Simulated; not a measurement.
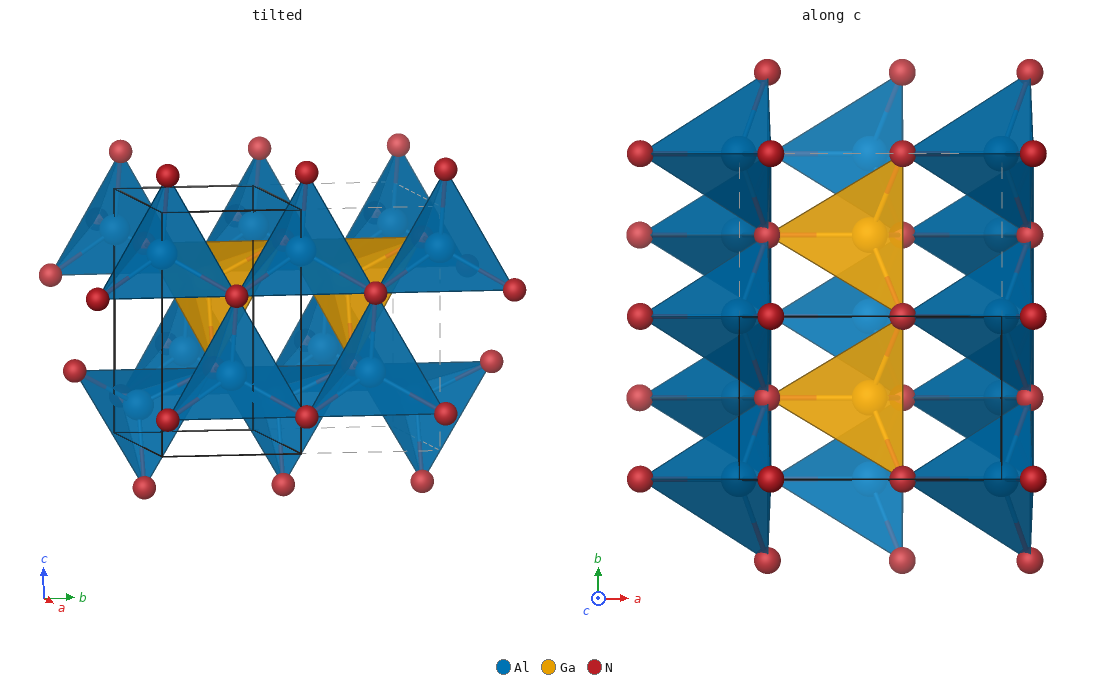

Polyhedral model, viewed slightly off an axis and along the c axis. A block of 1×2×1 cells is shown, with one conventional unit cell in solid outline. Some neighbours outside the box are added.

The solid is Al3GaN4. The symmetry is that of Pm (No. 6), on a primitive monoclinic lattice. The cell has 8 atoms, namely 3 Al, 1 Ga, 4 N. The polyhedra are AlN4 tetrahedra and GaN4 tetrahedra; they share corners. Each Al has four N in a tetrahedral arrangement. Each Ga atom is coordinated by four N in a tetrahedral arrangement. Neighbours within bonding distance: N 4. The bonds build a three-dimensional framework.

The starting point was a structure listed in the Materials Project. The final geometry of a relaxation with DFT PBE, scalar-relativistic, plane waves, PAW is shown.

The PBE cell relaxation behind this (8 atoms in its input) needed 70 s on 2 threads of Intel Xeon at 2.7 GHz, with a peak memory of 0.45 GiB. The host was shared with other jobs. The program was a development build.
